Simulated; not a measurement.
**ScF3: density, localisation and related maps**

```
CELL_PARAMETERS angstrom
4.00422 0.00000 0.00000
0.00000 4.00422 0.00000
0.00000 0.00000 4.00422
ATOMIC_POSITIONS crystal
Sc 0.00000 0.00000 0.00000
F 0.00000 0.00000 0.50000
F 0.00000 0.50000 0.00000
F 0.50000 0.00000 0.00000
```

Space group Pm-3m; computed pressure about 2 GPa in this cell.

Theory: Kohn-Sham DFT of a periodic cell, r2SCAN, built-in PAW.

Core electrons are frozen (PAW), and the valence fields are smoothed inside the atomic spheres.

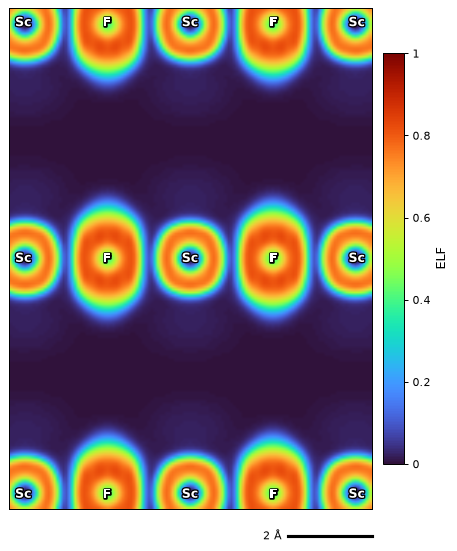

Figure 1. ELF on the (011) plane of the conventional cell.

**What do the fields say about this system?**

The plane passes through Sc and F nuclei.
Sc–F (2.00 Å): the ELF peaks at about 0.80 in the valence shell of F, 0.6 Å from its nucleus, and drops to about 0.10 between the two atoms: no shared electron pair shows on this line.
The features right at Sc lie inside the PAW spheres, where the map follows smoothed inner orbitals and isn't to be read closely.

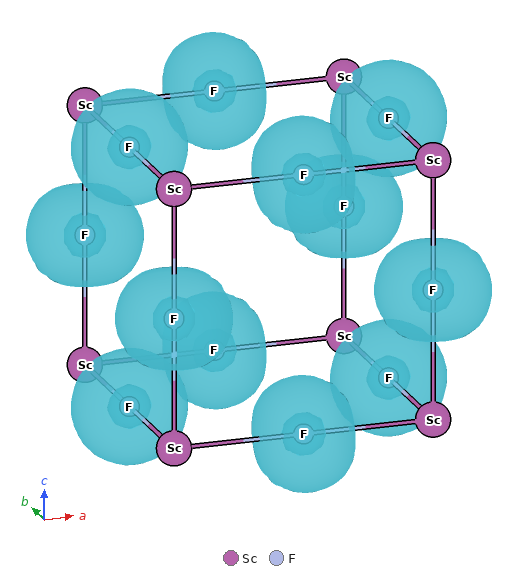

Figure 2. Isosurface of the electron localisation function at 0.7 (cyan), seen at an oblique angle. Core shells and regions of very low density are left out. Sticks mark near contacts.

**What do the ELF domains correspond to?**

At this value the surface marks out three regions wrapped around F (the valence shell of each), counted in one cell of 4 atoms. Any copies at cell faces, edges or corners count once.

**Does the calculation give a band gap?**

It is gapped, with a Kohn–Sham gap of 7.1 eV on the k-point mesh (the band edges may lie off the mesh, which would make the gap smaller).

The r2SCAN cell relaxation behind this (4 atoms in its input) took 15 s of wall time on 2 threads of Arm Neoverse N1, with a peak memory of 0.45 GiB. Launch command: `dft run input.yaml --threads 2 --pin off --max-ram 5632MiB --backend cpu --events-out ev --progress --plain --runs-dir out`. The host was shared with other jobs. The program was a development build.
